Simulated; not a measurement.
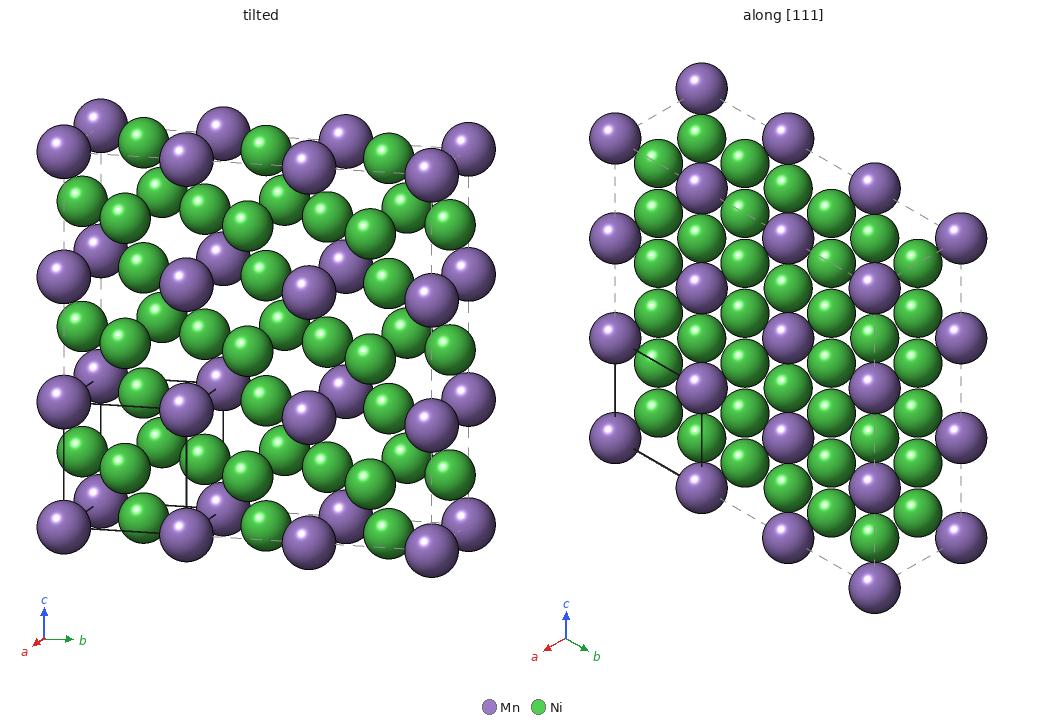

We look at a spheres-only model of the crystal slightly off an axis and along [111]. 1×3×3 cells are drawn; the solid outline is the conventional unit cell.

Explain the picture.

Chemical formula MnNi₃. The atoms follow space group Pm-3m (No. 221); the Bravais lattice is primitive cubic. The arrangement is known as Cu₃Au (L1₂) type. Content of the cell: 1 Mn, 3 Ni (Z = 1). Each Mn atom is coordinated by twelve Ni in a cuboctahedral arrangement. Each Ni has eight Ni and four Mn in a cuboctahedral arrangement.

The initial geometry was a structure as deposited in the Crystallography Open Database. Earlier steps of the study may have refined or changed the cell and positions. It went into a calculation with the program.

Time and hardware: the run behind this (4 atoms in its input) took 48 s of wall time on one thread (processor not recorded). The program was a development build.
